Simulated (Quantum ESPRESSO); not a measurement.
**Electronic-structure run of GaSb (part 2 of 2)**

The same run, continued: GaSb (2 atoms in the cell); Kohn-Sham DFT of a periodic cell, PBE, PseudoDojo 0.4.1 SR PBE standard, no spin polarisation (Quantum ESPRESSO 7.5); cutoff 1088.45 eV, 8×8×8 k-mesh, fermi-dirac of 0.05 eV. The structure derives from an entry of the Crystallography Open Database.

Geometry of the input (Å; fractional positions):
```
0.0000  3.0590  3.0590
3.0590  0.0000  3.0590
3.0590  3.0590  0.0000
Sb 0.7500  0.7500  0.7500
Ga 0.0000  0.0000  0.0000
```

What the program printed, continued
```
     iteration #  7     ecut=    80.00 Ry     beta= 0.50
     Davidson diagonalization with overlap
     ethr =  1.16E-10,  avg # of iterations =  4.2

     total energy              =    -334.87778256 Ry
     estimated scf accuracy    <          4.3E-09 Ry

     iteration #  8     ecut=    80.00 Ry     beta= 0.50
     Davidson diagonalization with overlap
     ethr =  1.53E-11,  avg # of iterations =  2.1

     End of self-consistent calculation

          k = 0.0000 0.0000 0.0000 (  4645 PWs)   bands (ev):

   -20.5009 -20.5009 -20.5009 -20.4828 -20.4828  -6.6974  -6.6974  -6.6974
    -6.6486  -6.6486  -3.1544   8.3229   8.3229   8.3229   8.3620  11.1194
    11.1194  11.1194  14.1722  17.0791  17.0791

          k = 0.0884 0.0884-0.0884 (  4684 PWs)   bands (ev):

   -20.5009 -20.5005 -20.5005 -20.4828 -20.4828  -6.7016  -6.6955  -6.6955
    -6.6488  -6.6488  -2.9946   6.3171   8.0712   8.0712   9.3626  11.4659
    11.4659  11.7645  15.0035  16.2308  16.2308

          k = 0.1768 0.1768-0.1768 (  4693 PWs)   bands (ev):

   -20.5006 -20.4995 -20.4995 -20.4825 -20.4825  -6.7116  -6.6912  -6.6912
    -6.6491  -6.6491  -2.5396   4.3017   7.6246   7.6246   9.1401  11.9838
    11.9838  13.5423  15.5801  16.0072  16.0072

          k = 0.2652 0.2652-0.2652 (  4678 PWs)   bands (ev):

   -20.5004 -20.4987 -20.4987 -20.4821 -20.4821  -6.7214  -6.6876  -6.6876
    -6.6489  -6.6489  -1.9090   2.6803   7.2919   7.2919   8.8435  12.1162
    12.1162  14.9697  15.8387  16.9901  16.9901

          k =-0.3536-0.3536 0.3536 (  4664 PWs)   bands (ev):

   -20.5003 -20.4983 -20.4983 -20.4819 -20.4819  -6.7253  -6.6862  -6.6862
    -6.6486  -6.6486  -1.5329   1.9669   7.1737   7.1737   8.7345  12.0910
    12.0910  14.8471  17.7146  18.3613  18.3613

          k = 0.1768 0.0000 0.0000 (  4673 PWs)   bands (ev):

   -20.5014 -20.5001 -20.5001 -20.4831 -20.4824  -6.7050  -6.6937  -6.6937
    -6.6499  -6.6482  -2.9406   6.2624   7.6471   7.6471  10.0251  10.8086
    12.0729  12.0729  15.1397  15.3000  17.2915

          k = 0.2652 0.0884-0.0884 (  4676 PWs)   bands (ev):

   -20.5014 -20.4992 -20.4991 -20.4832 -20.4820  -6.7134  -6.6901  -6.6893
    -6.6512  -6.6479  -2.5806   4.7417   7.1218   7.1743  10.1455  11.0848
    12.7766  12.9820  15.0846  16.4244  17.0436

          k = 0.3536 0.1768-0.1768 (  4677 PWs)   bands (ev):

   -20.5009 -20.4986 -20.4982 -20.4829 -20.4816  -6.7222  -6.6867  -6.6854
    -6.6514  -6.6479  -1.9894   3.1156   6.5446   6.8966   9.9515  11.6617
    12.9334  13.6355  16.2758  16.8820  17.7044

          k =-0.2652-0.4419 0.4419 (  4653 PWs)   bands (ev):

   -20.5003 -20.4983 -20.4978 -20.4824 -20.4816  -6.7272  -6.6848  -6.6839
    -6.6503  -6.6483  -1.4580   2.0776   6.1484   6.8857   9.7749  11.8719
    12.7021  14.9696  16.4229  18.0707  18.3906

          k =-0.1768-0.3536 0.3536 (  4662 PWs)   bands (ev):

   -20.5001 -20.4984 -20.4981 -20.4821 -20.4820  -6.7256  -6.6852  -6.6849
    -6.6495  -6.6492  -1.5953   2.3222   6.0294   7.1370   9.7854  12.0776
    12.4459  15.1161  16.3735  16.5892  18.0908

          k =-0.0884-0.2652 0.2652 (  4679 PWs)   bands (ev):

   -20.5005 -20.4991 -20.4988 -20.4827 -20.4820  -6.7181  -6.6890  -6.6871
    -6.6503  -6.6487  -2.2063   3.6262   6.2505   7.5817   9.9537  12.0997
    12.2349  13.6532  15.3983  16.3648  17.7643

          k = 0.0000-0.1768 0.1768 (  4683 PWs)   bands (ev):

   -20.5009 -20.5001 -20.4996 -20.4829 -20.4824  -6.7084  -6.6934  -6.6912
    -6.6499  -6.6486  -2.7347   5.2090   6.9498   8.0253   9.9533  11.5667
    11.6538  12.8873  15.3620  15.9799  16.2346

          k = 0.3536 0.0000 0.0000 (  4664 PWs)   bands (ev):

   -20.5024 -20.4980 -20.4980 -20.4837 -20.4813  -6.7218  -6.6846  -6.6846
    -6.6541  -6.6471  -2.3208   4.2677   6.6644   6.6644   9.5937  11.0548
    13.8596  13.8596  14.8451  17.4738  17.9306

          k = 0.4419 0.0884-0.0884 (  4669 PWs)   bands (ev):

   -20.5025 -20.4972 -20.4970 -20.4837 -20.4809  -6.7294  -6.6809  -6.6802
    -6.6556  -6.6468  -1.8073   3.1498   5.9837   6.3575   9.8013  11.0449
    13.7665  14.4048  16.7626  18.2570  18.4926

          k =-0.1768-0.5303 0.5303 (  4671 PWs)   bands (ev):

   -20.5015 -20.4972 -20.4966 -20.4833 -20.4809  -6.7330  -6.6802  -6.6784
    -6.6545  -6.6476  -1.2334   2.1693   5.2434   6.3396   9.9339  12.2795
    13.5322  14.1892  17.4485  18.5737  18.8451

          k =-0.0884-0.4419 0.4419 (  4659 PWs)   bands (ev):

   -20.5003 -20.4980 -20.4970 -20.4826 -20.4815  -6.7316  -6.6813  -6.6799
    -6.6520  -6.6493  -1.1401   2.0391   4.8802   6.6126  10.0948  12.9930
    13.7061  14.6307  15.5177  16.6029  18.8367

          k = 0.0000-0.3536 0.3536 (  4672 PWs)   bands (ev):

   -20.4999 -20.4986 -20.4980 -20.4823 -20.4821  -6.7259  -6.6841  -6.6835
    -6.6506  -6.6498  -1.6530   2.8042   5.1334   7.1018  10.3319  12.9495
    13.0453  13.4199  15.4648  16.9790  19.0303

          k = 0.5303 0.0000-0.0000 (  4672 PWs)   bands (ev):

   -20.5035 -20.4959 -20.4959 -20.4843 -20.4802  -6.7371  -6.6753  -6.6753
    -6.6591  -6.6460  -1.3928   2.4950   5.9910   5.9910   9.2253  10.1377
    15.7863  15.7863  16.6886  19.0020  19.5275

          k =-0.0884-0.6187 0.6187 (  4677 PWs)   bands (ev):

   -20.5032 -20.4957 -20.4955 -20.4842 -20.4801  -6.7400  -6.6743  -6.6733
    -6.6590  -6.6463  -0.9063   1.8208   5.3706   5.9120   9.5082  10.4339
    15.5917  16.0032  17.9212  19.0481  19.2102

          k =-0.0000-0.5303 0.5303 (  4660 PWs)   bands (ev):

   -20.5018 -20.4966 -20.4959 -20.4835 -20.4807  -6.7373  -6.6773  -6.6750
    -6.6559  -6.6479  -0.7759   1.7057   4.7216   6.1388   9.7414  12.2166
    14.9639  15.1753  15.9079  17.2953  19.8934

          k =-0.7071 0.0000 0.0000 (  4720 PWs)   bands (ev):

   -20.5039 -20.4951 -20.4951 -20.4845 -20.4798  -6.7430  -6.6713  -6.6713
    -6.6613  -6.6456  -0.7106   1.5259   5.7569   5.7569   9.2406   9.5867
    17.0609  17.0609  18.4174  19.1975  19.8943

          k = 0.3536 0.1768-0.0000 (  4687 PWs)   bands (ev):

   -20.5015 -20.4983 -20.4981 -20.4832 -20.4815  -6.7217  -6.6862  -6.6846
    -6.6527  -6.6477  -2.1430   3.7320   5.9973   7.0208  10.5509  11.2381
    12.8286  13.6059  15.7271  17.4522  17.7497

          k =-0.2652-0.4419 0.6187 (  4669 PWs)   bands (ev):

   -20.5007 -20.4983 -20.4971 -20.4829 -20.4814  -6.7284  -6.6833  -6.6813
    -6.6526  -6.6482  -1.5396   2.5745   5.3989   6.6184  10.6792  11.7707
    12.9964  14.1474  16.7860  17.1813  18.6179

          k =-0.1768-0.3536 0.5303 (  4638 PWs)   bands (ev):

   -20.5001 -20.4986 -20.4968 -20.4826 -20.4815  -6.7310  -6.6825  -6.6800
    -6.6517  -6.6489  -1.1817   1.9899   5.2362   6.4356  10.6357  11.7766
    13.7334  14.7915  15.5941  18.1006  18.6081

          k =-0.1768-0.5303 0.7071 (  4659 PWs)   bands (ev):

   -20.5023 -20.4969 -20.4959 -20.4838 -20.4806  -6.7349  -6.6783  -6.6765
    -6.6565  -6.6470  -1.2818   2.3544   5.4240   5.9479  10.3001  10.9424
    13.6167  15.6678  17.4550  18.0062  19.7497

          k =-0.0884-0.4419 0.6187 (  4659 PWs)   bands (ev):

   -20.5012 -20.4977 -20.4955 -20.4834 -20.4809  -6.7360  -6.6789  -6.6754
    -6.6549  -6.6484  -0.8573   1.8194   4.8840   5.7897  10.6689  12.3003
    13.2343  14.8944  16.5540  18.8754  19.3570

          k =-0.0000-0.3536 0.5303 (  4667 PWs)   bands (ev):

   -20.5001 -20.4987 -20.4960 -20.4830 -20.4813  -6.7334  -6.6808  -6.6773
    -6.6530  -6.6493  -1.0178   2.0150   4.7587   6.0953  10.9445  12.6902
    12.9935  14.6545  15.9683  17.1760  19.8910

          k =-0.7071 0.1768 0.0000 (  4668 PWs)   bands (ev):

   -20.5027 -20.4963 -20.4950 -20.4840 -20.4802  -6.7401  -6.6749  -6.6730
    -6.6581  -6.6469  -0.6891   1.5895   5.3285   5.4523  10.2595  10.5393
    15.3113  15.3796  18.2717  18.6113  19.7767

          k =-0.7071 0.3536 0.0000 (  4648 PWs)   bands (ev):

   -20.5003 -20.4987 -20.4950 -20.4833 -20.4809  -6.7368  -6.6789  -6.6742
    -6.6543  -6.6492  -0.6670   1.6591   4.9830   5.2038  12.0161  12.6607
    12.7629  13.1090  18.3022  18.5696  19.8177

     the Fermi energy is     8.3910 ev

!    total energy              =    -334.87778257 Ry
     estimated scf accuracy    <          1.0E-10 Ry
     smearing contrib. (-TS)   =      -0.00003554 Ry
     internal energy E=F+TS    =    -334.87774703 Ry

     The total energy is F=E-TS. E is the sum of the following terms:
     one-electron contribution =    -165.19071810 Ry
     hartree contribution      =     100.98255384 Ry
     xc contribution           =     -87.36990700 Ry
     ewald contribution        =    -183.29967578 Ry

     convergence has been achieved in   8 iterations

     Forces acting on atoms (cartesian axes, Ry/au):

     atom    1 type  1   force =     0.00000000    0.00000000    0.00000000
     atom    2 type  2   force =    -0.00000000    0.00000000   -0.00000000

     Total force =     0.000000     Total SCF correction =     0.000000

     Computing stress (Cartesian axis) and pressure

          total   stress  (Ry/bohr**3)                   (kbar)     P=       23.27
   0.00015816   0.00000000   0.00000000           23.27        0.00        0.00
   0.00000000   0.00015816   0.00000000            0.00       23.27        0.00
   0.00000000   0.00000000   0.00015816            0.00        0.00       23.27

=------------------------------------------------------------------------------=
   JOB DONE.
=------------------------------------------------------------------------------=
```

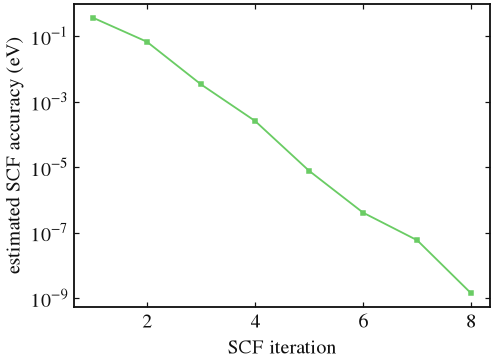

Figure 1. Convergence of the self-consistent field: estimated SCF accuracy against the iteration. The field takes 8 iterations in all.

Time and hardware: the PBE band structure behind this (2 atoms in its input) took 3 min of wall time on one thread of Arm Neoverse V2. The host was shared with other jobs, which can slow a run.
